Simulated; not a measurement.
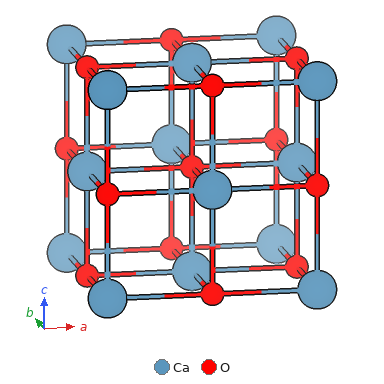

System: CaO, space group Fm-3m (No. 225). The picture shows the conventional cell.

Structure:
```yaml
crystal:
  lattice:
    - [0.00000, 2.34661, 2.34661]
    - [2.34661, 0.00000, 2.34661]
    - [2.34661, 2.34661, 0.00000]
  atoms:
    - { symbol: Ca, position: [0.00000, 0.00000, 0.00000] }
    - { symbol: O, position: [0.50000, 0.50000, 0.50000] }
```

Method: optical phonons of an insulator on the approach to the zone centre along x, y and z with the field of polar modes, imaginary frequencies are negative; plane waves with PAW datasets. Level: PBEsol, no spin polarisation.

```tsv
setting	value
wave cutoff	420 eV
k mesh	8×8×8
occupations	fixed
pressure	6 GPa
```

Predict the polar optical modes, transverse and longitudinal, approaching the zone centre along x.

The transverse (TO, twofold) lines lie at 306.7 and the longitudinal (LO) ones at 580.1 cm⁻¹, the same along x, y and z by the cubic symmetry.

| at | frequency (cm⁻¹) | degeneracy | dipole strength ((D/Å)²/amu) |
| --- | --- | --- | --- |
| x | 306.7 | 2 | 22.8 |
| x | 580.1 | 1 | 11.4 |

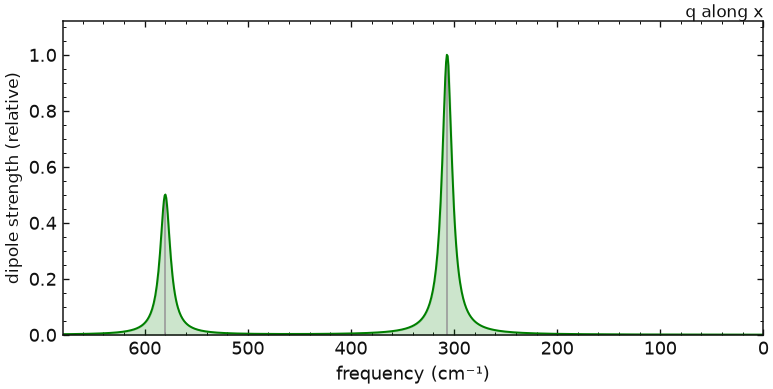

Lines are broadened by Lorentzians of 12 cm⁻¹ full width; the spectrum is scaled to its strongest line.

Time and hardware: the PBEsol phonon run behind this needed 37 s (wall time) on one thread (processor not recorded). Launch command: `dft run input.yaml --threads 1 --pin off --max-ram 1228MiB --backend cpu --events-out ev --progress --plain --runs-dir out`. The program was a development build.
